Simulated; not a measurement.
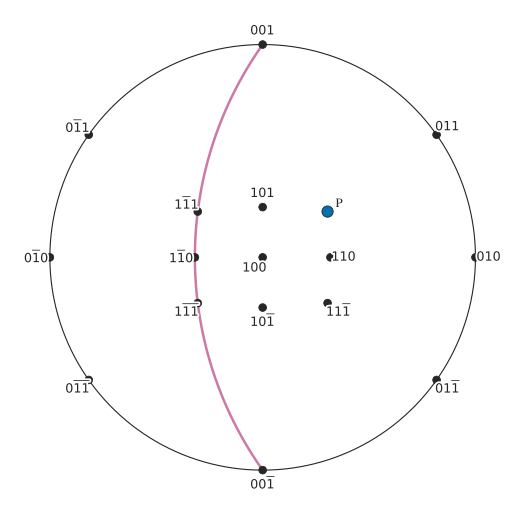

Stereographic projection of plane normals (upper hemisphere) centred on (1 0 0). Crystal: Cd4Te3Se, the end point of a relaxation in a fixed cell with the program, DFT PBE, scalar-relativistic, plane waves, PAW. All values are computed from the atomic coordinates in the standard setting (tolerance 0.002 Å).

a = 4.608 Å, b = 6.501 Å, c = 9.219 Å, α = 90.00°, β = 90.00°, γ = 90.00°.

Question: Index the pole marked P.

Answer: P is (1 1 1), 40.9° from the centre.

Question: Which zone does the coloured great circle trace?

Answer: The zone [1 1 0]: its poles satisfy h + k = 0.

Question: What is the angle between the normals of (0 1 1) and (1 1 1), and what are their d_hkl = 1/|g|?

Answer: 49.1°; d = 5.313 Å and 3.481 Å.

Run time: the PBE relaxation behind this (8 atoms in its input) needed 4.1 min of wall time on 2 threads of Intel Xeon Platinum 8259CL (Skylake/Cascade Lake), with a peak memory of 1.3 GiB. The host was shared, and the program was a development build.
